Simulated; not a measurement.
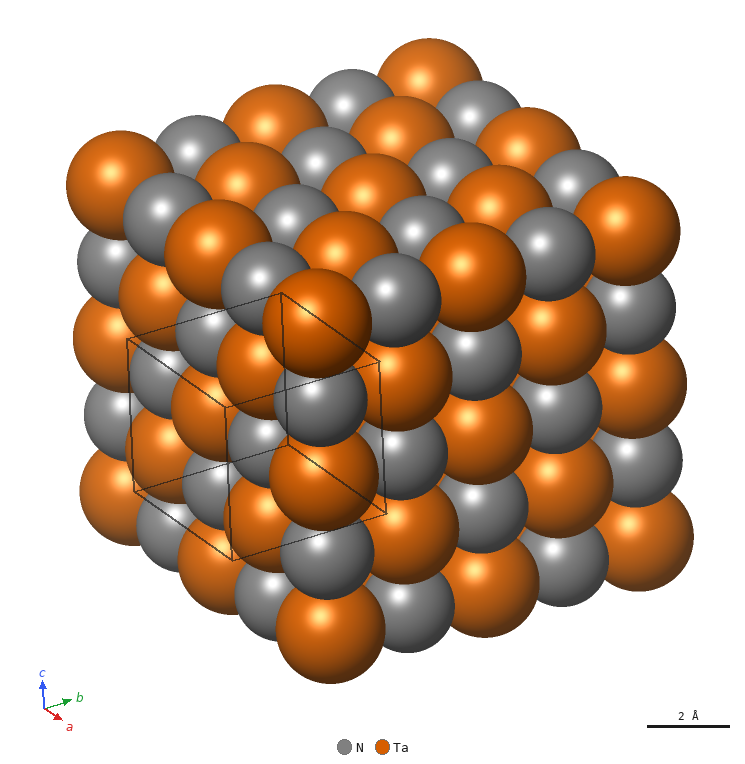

Figure: space-filling view from a general direction. The drawn cell (a repeat of the simulation cell) (solid box) is repeated to 2×2×2 cells. Cell: a = 4.416 Å, b = 4.407 Å, c = 4.407 Å, α = 92.49°, β = 87.63°, γ = 87.63°.

Give a description of the structure.

It has the composition TaN. Strictly the space group is R-3m (No. 166, within 0.01 Å). It is a distorted form of a face-centred cubic structure, space group Fm-3m (No. 225) within 0.25 Å: rock salt (NaCl type). The cell comprises 4 formula units: 4 Ta, 4 N.

Origin of the cell: a structure based on an entry of the Crystallography Open Database. It was relaxed with the program, DFT PBEsol, scalar-relativistic, plane waves, PAW under a constraint or pressure on the cell, so some stress remains.

At this level of theory the run's own cell isn't at rest (stretched, at -7 GPa), so its distances can differ from those at equilibrium, the more so the softer the solid.

The PBEsol cell relaxation behind this (2 atoms in its input) took 23 s of wall time on 2 threads of Arm Neoverse V2, with a peak memory of 0.49 GiB. The host was shared, and the program was a development build.
